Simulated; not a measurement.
# Ti$_{3}$O: single-point calculation

System: Ti$_{3}$O (P6₃/mcm, 8 atoms in the cell).
Method: DFT, PBEsol, plane waves, PAW, no spin polarisation.

The structure derives from a Materials Project entry. Figures and captions count atoms from 1; the log counts them from 0 in places.

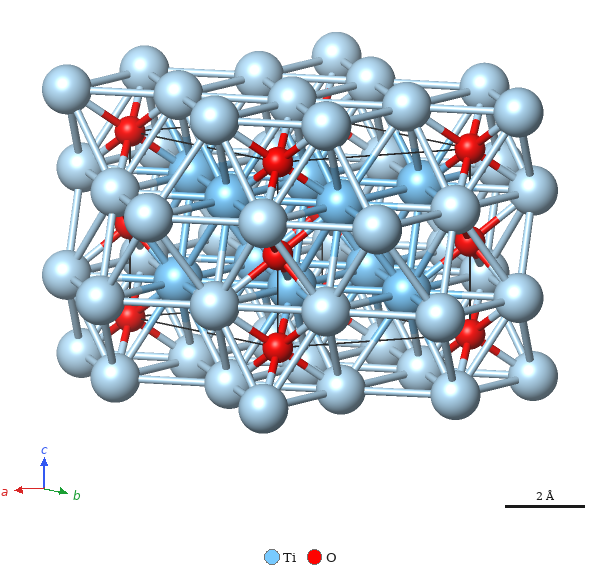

Figure 1. The input geometry (ball-and-stick view of the cell of the calculation, seen at an oblique angle; neighbours outside the cell are drawn fainter). Near neighbours in the crystal (not all of them lie inside the picture): Ti has 2 O at 2.08 Å and 12 Ti at 2.92 to 3.00 Å; O has 6 Ti at 2.08 Å.

Input
```yaml
crystal:
  lattice:
    - [5.1284236718, 0.0, 0.0]
    - [-2.5642118359, 4.4413451812, 0.0]
    - [0.0, 0.0, 4.8542428262]
  atoms:
    - { symbol: Ti, position: [0.0, 0.6717112703, 0.75] }
    - { symbol: Ti, position: [0.0, 0.3282887297, 0.25] }
    - { symbol: Ti, position: [0.6717112703, 0.0, 0.75] }
    - { symbol: Ti, position: [0.6717112703, 0.6717112703, 0.25] }
    - { symbol: Ti, position: [0.3282887297, 0.3282887297, 0.75] }
    - { symbol: Ti, position: [0.3282887297, 0.0, 0.25] }
    - { symbol: O, position: [0.0, 0.0, 0.5] }
    - { symbol: O, position: [0.0, 0.0, 0.0] }
basis:
  ecutwfc: 500
  precision: f64
kpoints:
  mp_grid: { grid: [12, 12, 8] }
hamiltonian:
  xc: pbesol
scf:
  occupations: { method: gaussian, width: 0.1 }
  eigensolver: { kind: davidson }
output:
  forces: true
  eigenvalues: true
  stress: true
```

Hardware: 1 thread of Intel Xeon (Granite Rapids), 192 GiB of memory available, shared host.

Launch command:
```bash
dft run input.yaml --threads 1 --pin off --max-ram 2560MiB --backend cpu --events-out ev --progress --plain --runs-dir out
```

The program's output
```
Engine: dft, x86_64-unknown-linux-gnu
Pseudopotentials: kind: paw
Pseudopotential: Ti, paw, valence charge 12, recommended cutoff 420 eV (normal), Ti.paw
Pseudopotential: O, paw, valence charge 6, recommended cutoff 420 eV (normal), O.paw
Functional definition: PBEsol
  exchange = pbesol_x
  correlation = pbesol_c
Crystal: 8 atoms, lattice volume = 110.566 Å³
Basis set: ecut = 500 eV, 2801 PW (Γ), exchange–correlation on 80×80×72 points (8 copies of the dense FFT grid, shifted against one another)
Bands: 51, of which v1, the nominal top of the filled ones, is band 42 counted from 1 (41 counted from 0)
Symmetry: 24 space group operations
Space group: P63/mcm (ITA 193), of the structure as read, at distance tolerance 4.8e-5 Å
k-points: 95 of 1152
Non-local potential: Ti, projectors of the file, l = 0: 3, l = 1: 2, l = 2: 3, l = 3: 1
Non-local potential: O, projectors of the file, l = 0: 2, l = 1: 2, l = 2: 1
PAW form: soft (Blöchl's): semilocal exchange-correlation on the pseudo side does not see the compensation charge
PAW frozen core: Ti, regenerated for the run's functional, and the local potential with it (the file was generated under x = pbe(κ = 0.804, μ = 0.2195149727645171), c = pbe(β = 0.06672455060314922))
PAW frozen core: O, regenerated for the run's functional, and the local potential with it (the file was generated under x = pbe(κ = 0.804, μ = 0.2195149727645171), c = pbe(β = 0.06672455060314922))
PAW one-centre angular grid: Ti, 590 points (default); XC on 64 Gauss nodes
PAW one-centre angular grid: O, 110 points (default); XC on 64 Gauss nodes
Initial density: superposition of atomic densities (neutral atoms: chi_scale 0, normalization atom), corrected by the library's trained network
Initial wavefunctions: pseudopotential atomic-orbital guess
Functional: x = pbesol(κ = 0.804, μ = 0.12345679012345678), c = pbesol(β = 0.046)
SCF iter   1: F=—  HF=-15971.017818 eV  |F-HF|=—  |Δ(HF+E_count)|=         —  Δρ=1.01e-2  dr2=7.07e-2  ethr=1.77e-3  ⟨swp⟩=5.0  Hψ=20094  notcnv=0
preconditioner: auto → Kerker (q_TF=auto, 2.606 Å⁻¹)  [metal: Δε(μ)=0.017 eV  Ē_g=4.650 eV  σ=0.100 eV  W_gap=0.09  n_scr=28 (ndim 8)  ℏωp=20.0 eV  f_vac=0.000  D(μ)=4.94/eV (n_scr^D=46)]
SCF iter   2: F=—  HF=-15971.001860 eV  |F-HF|=—  |Δ(HF+E_count)|=   1.60e-2  Δρ=5.27e-3  dr2=2.38e-2  ethr=8.42e-5  ⟨swp⟩=3.0  Hψ=10102  notcnv=0
SCF iter   3: F=—  HF=-15970.998084 eV  |F-HF|=—  |Δ(HF+E_count)|=   3.78e-3  Δρ=1.34e-3  dr2=2.97e-3  ethr=2.83e-5  ⟨swp⟩=4.4  Hψ=11488  notcnv=0  defer=1
SCF iter   4: F=—  HF=-15970.997704 eV  |F-HF|=—  |Δ(HF+E_count)|=   3.80e-4  Δρ=4.75e-4  dr2=4.89e-4  ethr=3.53e-6  ⟨swp⟩=5.0  Hψ=11394  notcnv=0
iter 5 solved again at ethr=2.19e-8 eV; its pass at ethr=5.82e-7 eV (dr2=1.84e-5 eV) is discarded
SCF iter   5: F=—  HF=-15970.997643 eV  |F-HF|=—  |Δ(HF+E_count)|=   6.08e-5  Δρ=1.66e-4  dr2=1.85e-5  ethr=2.19e-8  ⟨swp⟩=5.6  Hψ=25250  notcnv=0
SCF iter   6: F=—  HF=-15970.997442 eV  |F-HF|=—  |Δ(HF+E_count)|=   2.01e-4  Δρ=6.87e-5  dr2=5.57e-6  ethr=2.19e-8  ⟨swp⟩=4.0  Hψ=10470  notcnv=0
SCF iter   7: F=—  HF=-15970.997441 eV  |F-HF|=—  |Δ(HF+E_count)|=   1.05e-6  Δρ=1.66e-5  dr2=3.27e-7  ethr=6.63e-9  ⟨swp⟩=4.1  Hψ=10612  notcnv=0
SCF iter   8: F=-15970.997441 eV  HF=-15970.997441 eV  |F-HF|=1.17e-8  |Δ(HF+E_count)|=   2.06e-8  Δρ=4.81e-6  dr2=1.92e-8  ethr=3.89e-10  ⟨swp⟩=5.7  Hψ=13760  notcnv=0
SCF 1 converged in 8 iterations: F = -15970.997441 eV  dr2 = 1.92e-8
  Residual-converged pass: ⟨swp⟩=3.2  Hψ=10573  notcnv=0  max |occ|·‖R‖ = 6.5e-6 eV (tolerance 6.7e-6 eV)  dr2=1.95e-8  dr2_onsite=3.67e-9  max |Δocc| = 2.6e-8
  greatest PAW one-centre occupation: 0.999 electrons in one spin orbital (limit 2), on the Ti atom at site 5 (counted from 0), in its partial waves of l = 0
SCF converged after 8 iterations
Free energy (F): -15970.997441 eV
Harris-Foulkes:  -15970.997441 eV  (|F-HF|=1.17e-8)
Internal energy: -15970.972072 eV  (E = F + TS)
E sigma→0 (E₀):  -15970.984757 eV
Entropy (-TS):   -0.025369 eV (-3.171 meV/atom)
Fermi energy:    14.106880 eV
--- Per-component energies (eV) ---
  E_band       = -895.903373
  E_kinetic    = 1987.737381
  E_local      = -5613.965168  (includes V_loc(G=0)·N_el)
  E_nonlocal   = 150.318909
  E_hartree    = 2295.902081
  E_xc         = -728.405830
  E_vxc        = -919.568486  (∫ρ·V_xc dr)
  E_paw        = -6438.723640  (= ΣΔE_a)
  E_vpaw       = -1092.221509  (= ΣTr[D̂ρ^β])
  E_aug_tail   = 0.002484  (compensation charges beyond the density's cutoff)
  E_ewald      = -7624.745171
  E_core_change = 0.906882  (= ΣΔE_core)
  E_smearing   = -0.025369  (= −TS)
  E_closure    = -0.000000  (closes the sum)
  Σ components = -15970.997441   (vs F -15970.997441, Δ=0.00e0)
--- Forces (eV/Å), atoms counted from 1 ---
  atom   1  Ti    -0.05029615     0.08711548     0.00000000
  atom   2  Ti     0.05029615    -0.08711548     0.00000000
  atom   3  Ti     0.10059229     0.00000000     0.00000000
  atom   4  Ti     0.05029615     0.08711548     0.00000000
  atom   5  Ti    -0.05029615    -0.08711548    -0.00000000
  atom   6  Ti    -0.10059229     0.00000000    -0.00000000
  atom   7  O      0.00000000     0.00000000    -0.00000000
  atom   8  O      0.00000000    -0.00000000     0.00000000
  max |Σ_I F_I| component: 8.33e-17 eV/Å
--- Stress (GPa, compression-positive) ---
       -4.337449      -0.000000       0.000000
       -0.000000      -4.337449       0.000000
        0.000000       0.000000      -3.184573
  P = ⅓ Tr σ = -3.9532 GPa (-39.532 kbar)
--- Band table (eV; the first three rows and the last of 95) ---
  k-point 0: bands = ["-42.8482", "-42.7426", "-42.7193", "-42.7193", "-42.7096", "-42.7096", "-19.6317", "-19.6021", "-19.2691", "-19.2341", "-19.2341", "-19.2149", "-19.2149", "-19.2007", "-19.2007", "-19.1547", "-19.1482", "-19.1482", "-18.9882", "-18.9642", "-18.8999", "-18.8999", "-18.8291", "-18.8291", "-7.1527", "-6.3751", "5.0238", "6.6619", "6.6619", "6.9593", "6.9593", "9.1206", "9.2951", "12.2556", "12.3950", "12.3950", "12.5123", "12.8642", "13.3316", "13.3316", "13.3701", "13.8876", "13.8876", "14.2212", "14.8258", "14.8258", "15.2470", "15.2696", "15.2696", "15.5684", "15.5684"]
  k-point 1: bands = ["-42.8443", "-42.7467", "-42.7189", "-42.7189", "-42.7099", "-42.7099", "-19.6105", "-19.5915", "-19.2790", "-19.2724", "-19.2724", "-19.2686", "-19.2686", "-19.1484", "-19.1422", "-19.1422", "-19.1152", "-19.1152", "-18.9946", "-18.9890", "-18.8964", "-18.8964", "-18.8311", "-18.8311", "-7.1243", "-6.4065", "5.1476", "6.6642", "6.6642", "6.9376", "6.9376", "8.9296", "9.3635", "12.1482", "12.4597", "12.4597", "12.5564", "12.8796", "13.3745", "13.3745", "13.4178", "13.8353", "13.8353", "14.2351", "14.7553", "14.7553", "15.2336", "15.3215", "15.3215", "15.6567", "15.6567"]
  k-point 2: bands = ["-42.8329", "-42.7582", "-42.7178", "-42.7178", "-42.7110", "-42.7110", "-19.5616", "-19.5526", "-19.3255", "-19.3255", "-19.3187", "-19.3187", "-19.3040", "-19.1306", "-19.0865", "-19.0865", "-19.0695", "-19.0695", "-19.0587", "-19.0129", "-18.8866", "-18.8866", "-18.8367", "-18.8367", "-7.0431", "-6.4949", "5.5082", "6.6744", "6.6744", "6.8810", "6.8810", "8.3538", "9.6536", "11.8219", "12.6392", "12.6392", "12.6724", "12.9154", "13.4923", "13.4923", "13.5525", "13.6960", "13.6960", "14.2260", "14.5563", "14.5563", "15.2158", "15.5164", "15.5164", "15.8052", "15.8052"]
  k-point 94: bands = ["-42.7513", "-42.7513", "-42.7367", "-42.7367", "-42.7367", "-42.7367", "-19.5768", "-19.5768", "-19.3313", "-19.3313", "-19.3313", "-19.3313", "-19.1373", "-19.1373", "-19.0825", "-19.0825", "-19.0825", "-19.0825", "-18.9603", "-18.9603", "-18.9603", "-18.9603", "-18.8725", "-18.8725", "-6.7712", "-6.7712", "6.6952", "6.6952", "6.6952", "6.6952", "6.9219", "6.9219", "11.8934", "11.8934", "11.8934", "11.8934", "13.0412", "13.0412", "13.0586", "13.0586", "13.0586", "13.0586", "14.5540", "14.5540", "14.7753", "14.7753", "14.7753", "14.7753", "15.5375", "15.5375", "16.2304"]
```

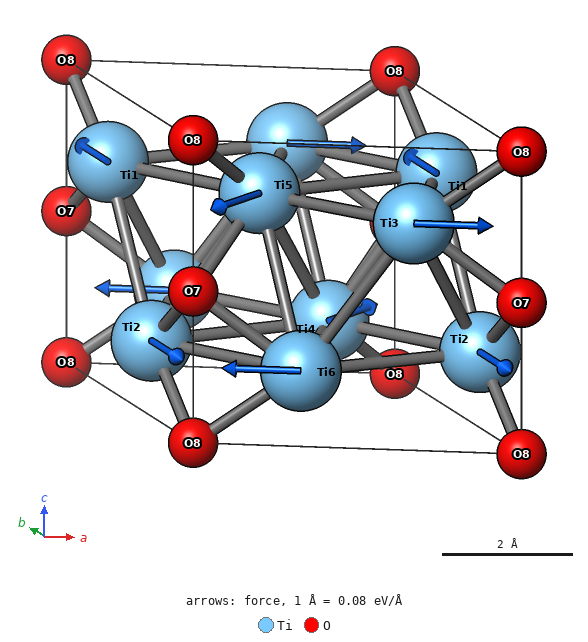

Figure 2. Forces on the atoms as blue arrows (ball-and-stick view of the cell of the calculation, seen slightly off an axis; atoms are numbered from 1 in the order of the input). The largest act on all 6 Ti atoms (0.10 eV/Å). The geometry is not a stationary point of this energy.

Results in brief

- outcome: converged
- space group (tolerance 0.01 Å): P6₃/mcm (193)
- electrons treated: 84
- free energy: −15970.9974 eV
- Fermi energy: 14.107 eV
- gap on the k-point mesh: none (metallic)
- pressure: −3.95 GPa
- largest force (length of the vector): 0.101 eV/Å
- wall time: 32 s
- peak memory: 0.68 GiB

Notes

Settings noted for this run: hamiltonian.xc set to pbesol (from r2scan); scf.eigensolver.kind set to davidson; basis.precision set to f64.
